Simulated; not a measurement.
System: MgO₂, space group R-3m, 3 atoms in the primitive cell. The cell is scaled at fixed shape and fractional positions. At 10.39 Å³/atom, a = 3.210 Å, c = 10.482 Å (hexagonal axes). Method: LDA, built-in PAW, no spin polarisation, no spin-orbit coupling, 10×10×10 k mesh, 420 eV cutoff, Fermi-Dirac smearing of 0.05 eV.

At 10.39 Å³/atom the lowest conduction levels at the points plotted lie 2.19 eV (Z), 3.40 eV (F), 4.04 eV (L) and 4.36 eV (Γ) above the valence top at Z.

Q: How does each level move from 9.77 Å³/atom to 11.01 Å³/atom?

A: Z falls by 0.73 eV, F falls by 0.66 eV, L falls by 0.61 eV and Γ falls by 0.44 eV. Straight lines against ln V have slopes of −6.1 eV at Z, −5.5 eV at F, −5.1 eV at L and −3.6 eV at Γ. The lowest is the one at Z, over the whole range, so among these points the gap stays direct.

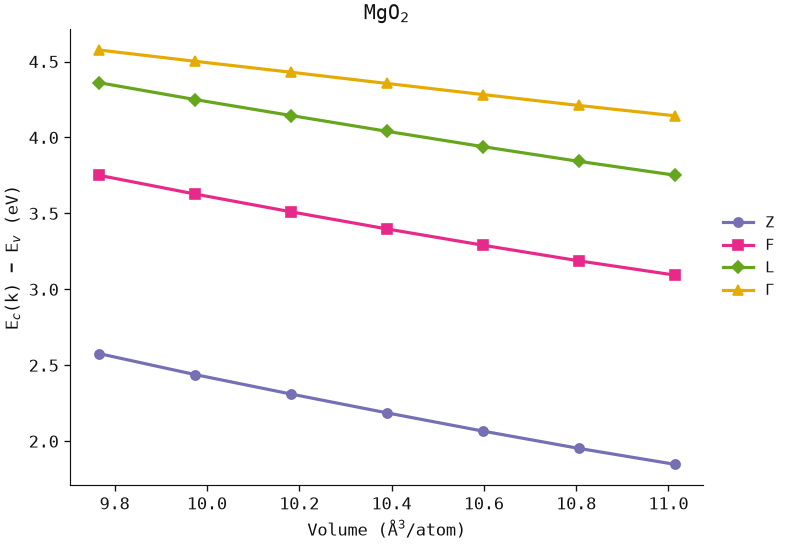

Lowest conduction level at each named k point, counted from the valence-band top at Z. In reduced coordinates of the cell that was run, Z is (0.5, 0.5, 0.5), F is (0.5, 0.5, 0) and L is (0.5, 0, 0).

```csv
volume,Z (eV),F (eV),L (eV),Γ (eV)
9.77 Å³/atom,2.58,3.75,4.36,4.58
9.97 Å³/atom,2.44,3.63,4.25,4.50
10.18 Å³/atom,2.31,3.51,4.14,4.43
10.39 Å³/atom,2.19,3.40,4.04,4.36
10.60 Å³/atom,2.07,3.29,3.94,4.28
10.81 Å³/atom,1.95,3.19,3.84,4.21
11.01 Å³/atom,1.85,3.09,3.75,4.14
```

The PAW data sets were made with another functional. LDA, GGA and most meta-GGA functionals understate gaps. The cell comes from a database of computed structures, and whether it is the stable form of this composition wasn't checked.

Timing: 7 timed runs behind this (LDA single point; inputs of 3 atoms) took 1.8 to 2.7 s of wall time each (median 2 s), on one thread of Intel Xeon at 2.3 GHz. Launch command: `dft run input.yaml --threads 1 --pin off --max-ram 3584MiB --backend cpu --events-out ev --progress --plain --runs-dir out`. The hosts were shared, and the program was a development build.
